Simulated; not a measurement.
The calculation's input:

```
crystal:
  lattice:
    - [0.0, -7.2420009765, 0.0]
    - [7.2420009765, 0.0, 0.0]
    - [-3.6210004882, 3.6210004882, 5.282437799]
  atoms:
    - { symbol: Zr, position: [0.5, 0.5, 0.0] }
    - { symbol: Zr, position: [1.0, 0.5, 0.0] }
    - { symbol: Zr, position: [0.5, 0.0, 0.0] }
    - { symbol: Zr, position: [1.0, 0.0, 0.0] }
    - { symbol: Zr, position: [0.5, 0.5, 0.5] }
    - { symbol: Zr, position: [0.0, 0.5, 0.5] }
    - { symbol: Zr, position: [0.5, 0.0, 0.5] }
    - { symbol: Zr, position: [0.0, 0.0, 0.5] }
    - { symbol: O, position: [0.4035946913, 0.6535946913, 0.3071893825] }
    - { symbol: O, position: [0.9035946913, 0.6535946913, 0.3071893825] }
    - { symbol: O, position: [0.4035946913, 0.1535946913, 0.3071893825] }
    - { symbol: O, position: [0.9035946913, 0.1535946913, 0.3071893825] }
    - { symbol: O, position: [0.6535946913, 0.4035946913, 0.8071893825] }
    - { symbol: O, position: [0.1535946913, 0.4035946913, 0.8071893825] }
    - { symbol: O, position: [0.6535946913, 0.9035946913, 0.8071893825] }
    - { symbol: O, position: [0.1535946913, 0.9035946913, 0.8071893825] }
    - { symbol: O, position: [0.8464053087, 0.5964053087, 0.6928106175] }
    - { symbol: O, position: [0.3464053087, 0.5964053087, 0.6928106175] }
    - { symbol: O, position: [0.8464053087, 0.0964053087, 0.6928106175] }
    - { symbol: O, position: [0.3464053087, 0.0964053087, 0.6928106175] }
    - { symbol: O, position: [0.0964053087, 0.3464053087, 0.1928106175] }
    - { symbol: O, position: [0.5964053087, 0.3464053087, 0.1928106175] }
    - { symbol: O, position: [0.0964053087, 0.8464053087, 0.1928106175] }
    - { symbol: O, position: [0.5964053087, 0.8464053087, 0.1928106175] }
    - { symbol: C, position: [0.2469667313, 0.2526449116, 0.4853368879] }
basis:
  ecutwfc: 420
  xc_grid: 2
kpoints:
  mp_grid: { grid: [2, 2, 2], shift: [0.0, 0.0, 0.0] }
hamiltonian:
  xc: pbe
scf:
  occupations: { method: gaussian, width: 0.02 }
output:
  forces: true
  stress: false
  eigenvalues: true
  write_density: true
  write_potential: true
  elf: true
  volumetric_format: npy
relax:
  adjacent_minimum: "off"
  f_tol: 0.02
  max_steps: 60
```

Run with:

```sh
dft run input.yaml --threads 4 --pin off --max-ram 8192MiB --backend cpu --events-out ev --progress --plain --runs-dir out
```

The fields are those of the run's last geometry, not of the input's.

These are results of DFT PBE, scalar-relativistic, plane waves, PAW, not measurements.

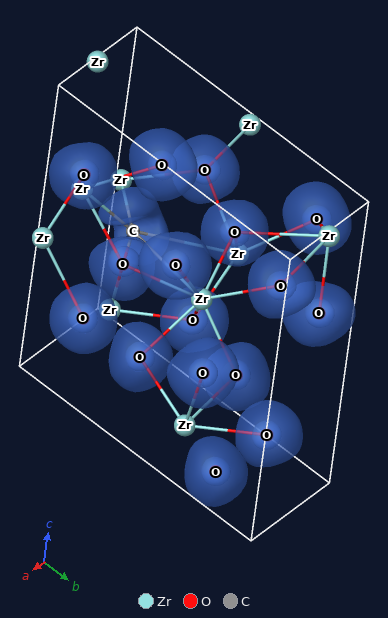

Zr8CO16 (cell with a defect). Isosurface of the ELF at 0.7 (blue), seen slightly off an axis. Core shells and regions of very low density are left out. Sticks mark near contacts.

In a PAW calculation such maps are meaningful between the atoms, not at the nuclei.

Question: Identify the bonds, lone pairs and shells in this picture.

Answer: The surface consists of one region on O in which the atom's valence shell and bonds are merged, one region wrapped around C (its valence shell) and 15 regions wrapped around O (the valence shell of each), counted in one cell of 25 atoms. Regions shared between cells count once.

Values along the shortest contacts:
C–O (1.31 Å): the ELF peaks at about 0.85 between the atoms. Zr–O (2.04 Å): the ELF peaks at about 0.85 in the valence shell of O, 0.6 Å from its nucleus, and drops to about 0.25 between the two atoms (no shared electron pair shows on this line).

Timing: a run of the PBE relaxation behind this (25 atoms in its input) took 41 s (wall time) on 4 threads of AMD EPYC 9R45 (Zen 5), with a peak memory of 1.2 GiB. The host was shared, and the program was a development build.
